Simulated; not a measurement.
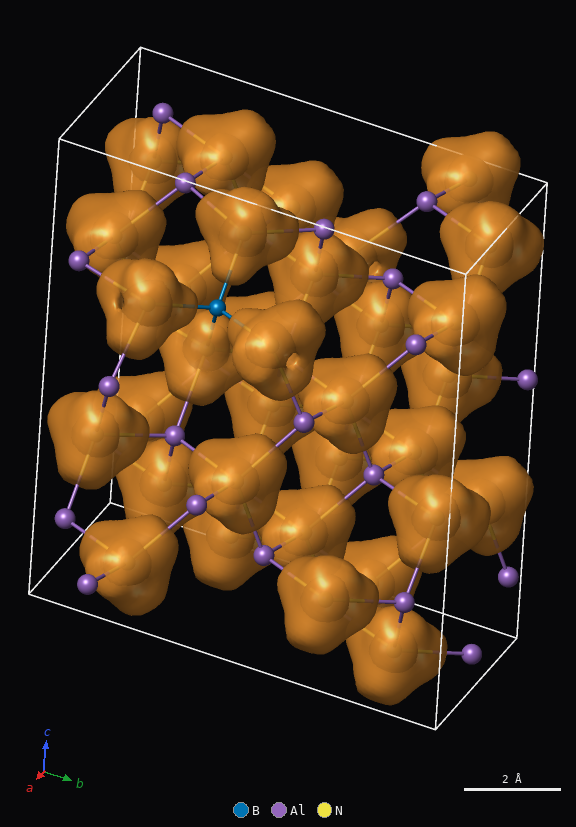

Figure. Al31BN32 (cell with a defect). Isosurface of the ELF at 0.75 (orange), seen slightly off an axis. Only the valence region is drawn (cores and ρ < 0.01 e/Å³ removed). Sticks mark near contacts.

Theory: DFT PBE, scalar-relativistic, plane waves, PAW.

Q: Where are the electrons localised?

A: At this value the surface marks out 32 regions on N in which the atom's valence shell and bonds are merged, counted in one cell of 64 atoms. Any copies at cell faces, edges or corners count once. Profiles from the grid: B–N (1.66 Å): the ELF peaks at about 0.90 between the atoms (a shared but strongly polarised pair). Al–N (1.88 Å): the ELF peaks at about 0.90 between the atoms: a polar covalent bond.

Time and hardware: the PBE relaxation behind this (64 atoms in its input) took 1.7 min (wall time) on 8 threads of Arm Neoverse V1, with a peak memory of 2.7 GiB. The host was shared, and the program was a development build.
